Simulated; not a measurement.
# Energy of Cu along a shift of atoms along one path

System: Cu (P-3m1, 2 atoms in the cell).
Method: DFT PBEsol, scalar-relativistic, plane waves, PAW, no spin polarisation.

The 7 runs differ only in the geometry, by a shift of atoms along one path in a fixed cell. The shift s is measured from run 4: Cu1 moves along the Cartesian direction (0.00, 0.00, 1.00), and Cu2 with it in fixed proportion. The structure derives from a Materials Project entry.

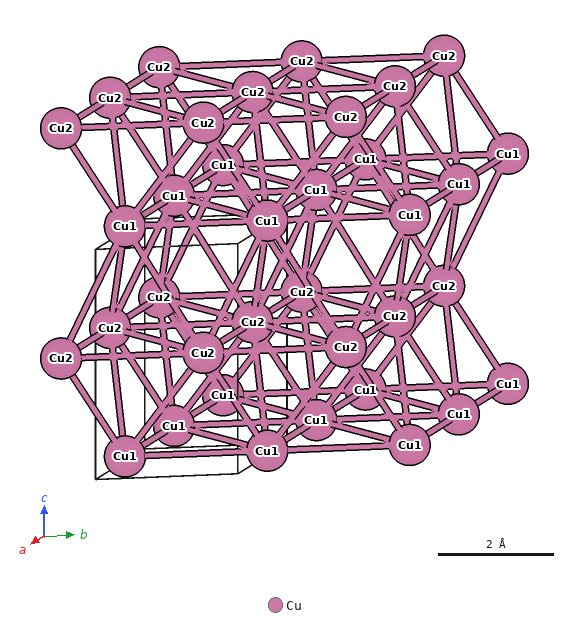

Figure 1. The structure of run 4 (ball-and-stick view of the cell of the calculation, repeated 3 × 3 × 2, seen slightly off an axis; atoms are numbered from 1 in the order of the input). An atom can appear more than once, as a periodic image.

### Input of run 4
```yaml
crystal:
  lattice:
    - [2.5205910259, 0.0, 0.0]
    - [-1.260295513, 2.182895861, 0.0]
    - [0.0, 0.0, 4.1165232698]
  atoms:
    - { symbol: Cu, position: [0.3333333333, 0.6666666667, 0.2609315549] }
    - { symbol: Cu, position: [0.6666666667, 0.3333333333, 0.7390684451] }
basis:
  ecutwfc: 420
kpoints:
  mp_grid: { grid: [30, 30, 14] }
hamiltonian:
  xc: pbesol
scf:
  occupations: { method: gaussian, width: 0.15 }
output:
  forces: true
  stress: true
  eigenvalues: true
```

Command:
```bash
dft run input.yaml --threads 2 --pin off --max-ram 5120MiB --backend cpu --events-out ev --progress --plain --runs-dir out
```

Lattice vectors (Å) and fractional positions of run 4:
```
   2.520591    0.000000    0.000000
  -1.260296    2.182896    0.000000
   0.000000    0.000000    4.116523
Cu  0.333333  0.666667  0.260932
Cu  0.666667  0.333333  0.739068
```

Run 6 differs from it as follows:
```diff
-    - { symbol: Cu, position: [0.3333333333, 0.6666666667, 0.2609315549] }
-    - { symbol: Cu, position: [0.6666666667, 0.3333333333, 0.7390684451] }
+    - { symbol: Cu, position: [0.3333333333, 0.6666666667, 0.2718631097] }
+    - { symbol: Cu, position: [0.6666666667, 0.3333333333, 0.7281368903] }
```

### Results, with one run withheld

```tsv
run	shift s of Cu1 (Å)	free energy per atom, from the lowest run given (meV)	pressure (GPa)	force along the path (eV/Å)
1	−0.1650	120.44	6.67	4.271
2	−0.0300	0.00	0.07	−0.486
3	−0.0150	5.48	0.38	−0.977
4	0.0000	14.68	0.89	−1.476
5	0.0300	44.56	2.55	−2.520
6	0.0450	?	?	?
7	0.0600	90.74	5.07	−3.656
```

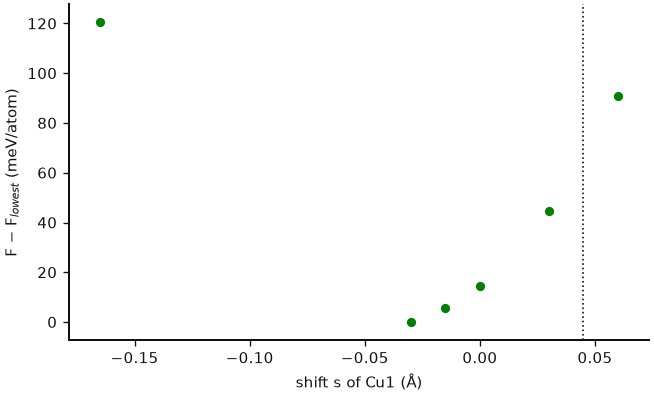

Figure 2. Free energy per atom of the runs given; the dotted line marks run 6.

Estimate the energy of run 6 from the others.

A cubic polynomial in the coordinate, fitted to the 6 runs given, misses them by at most 0.12 meV per atom. With x = s + 0.0200, it reads F = 3.2052 + 396.51 x + 8571.2 x² + 1798.1 x³ (meV per atom). At run 6 it gives 65.69 meV per atom, and the run itself gives 65.52. The slope of the fit gives a force −dF/ds of −3.067 eV/Å along the path (summed over the atoms that move), and the printed forces give −3.074 eV/Å. The fit has its minimum at s = −0.0433 Å.

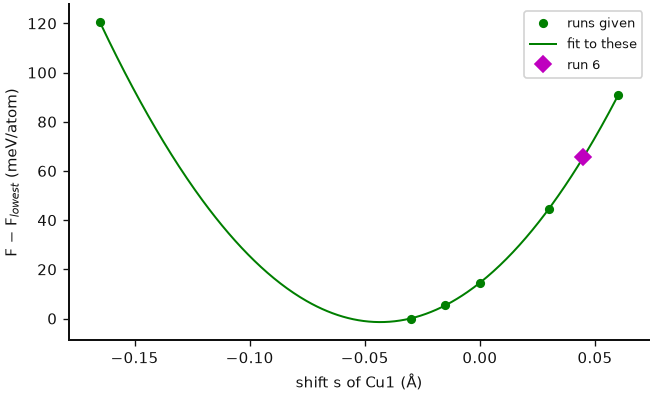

Figure 3. The fit and the withheld run.

### Output, shortened to warnings, some set-up lines, iterations and results (run 6)
```
Basis set: ecut = 420 eV, 451 PW (Γ), exchange–correlation on 36×36×60 points (8 copies of the dense FFT grid, shifted against one another)
Symmetry: 12 space group operations
k-points: 1178 of 12600
Initial density: superposition of atomic densities (neutral atoms: chi_scale 0, normalization atom), corrected by the library's trained network
[...]
SCF iter   1: F=—  HF=-13177.410064 eV  |F-HF|=—  |Δ(HF+E_count)|=         —  Δρ=2.15e-2  dr2=5.39e-2  ethr=1.77e-3  ⟨swp⟩=5.0  Hψ=99533  notcnv=0
SCF iter   2: F=—  HF=-13177.398646 eV  |F-HF|=—  |Δ(HF+E_count)|=   1.14e-2  Δρ=5.14e-3  dr2=3.42e-3  ethr=1.42e-4  ⟨swp⟩=2.4  Hψ=48726  notcnv=0  defer=30
SCF iter   3: F=—  HF=-13177.397936 eV  |F-HF|=—  |Δ(HF+E_count)|=   7.10e-4  Δρ=1.38e-3  dr2=2.45e-4  ethr=9.00e-6  ⟨swp⟩=1.1  Hψ=27028  notcnv=0  defer=30
SCF iter   4: F=—  HF=-13177.397850 eV  |F-HF|=—  |Δ(HF+E_count)|=   8.61e-5  Δρ=1.85e-4  dr2=2.43e-5  ethr=6.45e-7  ⟨swp⟩=2.2  Hψ=37843  notcnv=0  defer=30
SCF iter   5: F=—  HF=-13177.397841 eV  |F-HF|=—  |Δ(HF+E_count)|=   8.38e-6  Δρ=5.84e-5  dr2=1.56e-7  ethr=6.39e-8  ⟨swp⟩=2.0  Hψ=38739  notcnv=0  defer=30
SCF iter   6: F=-13177.397842 eV  HF=-13177.397842 eV  |F-HF|=7.31e-10  |Δ(HF+E_count)|=   5.21e-7  Δρ=7.31e-6  dr2=4.37e-9  ethr=2.63e-10  ⟨swp⟩=6.0  Hψ=126828  notcnv=0
SCF 1 converged in 6 iterations: F = -13177.397842 eV  dr2 = 4.37e-9
SCF converged after 6 iterations
Free energy (F): -13177.397842 eV
Harris-Foulkes:  -13177.397842 eV  (|F-HF|=7.31e-10)
Internal energy: -13177.391252 eV  (E = F + TS)
E sigma→0 (E₀):  -13177.394547 eV
Entropy (-TS):   -0.006590 eV (-3.295 meV/atom)
Fermi energy:    17.491372 eV
--- Per-component energies (eV) ---
  E_band       = -692.617235
  E_kinetic    = 601.759627
  E_local      = -8028.565583  (includes V_loc(G=0)·N_el)
  E_nonlocal   = 782.487405
  E_hartree    = 3540.386822
  E_xc         = -178.969164
  E_vxc        = -232.000270  (∫ρ·V_xc dr)
  E_paw        = -3251.738563  (= ΣΔE_a)
  E_vpaw       = -897.070283  (= ΣTr[D̂ρ^β])
  E_aug_tail   = 0.000499  (compensation charges beyond the density's cutoff)
  E_ewald      = -6643.164700
  E_core_change = 0.412404  (= ΣΔE_core)
  E_smearing   = -0.006590  (= −TS)
  E_closure    = 0.000000  (closes the sum)
  Σ components = -13177.397842   (vs F -13177.397842, Δ=0.00e0)
--- Forces (eV/Å), atoms counted from 1 ---
  atom   1  Cu    -0.00000000     0.00000000    -1.53700330
  atom   2  Cu     0.00000000    -0.00000000     1.53700330
  max |Σ_I F_I| component: 2.31e-18 eV/Å
--- Stress (GPa, compression-positive) ---
        2.326988      -0.000000      -0.000000
       -0.000000       2.326988       0.000000
       -0.000000       0.000000       6.446038
  P = ⅓ Tr σ = 3.7000 GPa (37.000 kbar)
```

Run times: 7 timed runs behind this (PBEsol single point; inputs of 2 atoms) took 28 to 30 s of wall time each (median 29 s), on 2 threads of Intel Xeon at 2.5 GHz (Skylake/Cascade Lake). The hosts were shared, and the program was a development build.
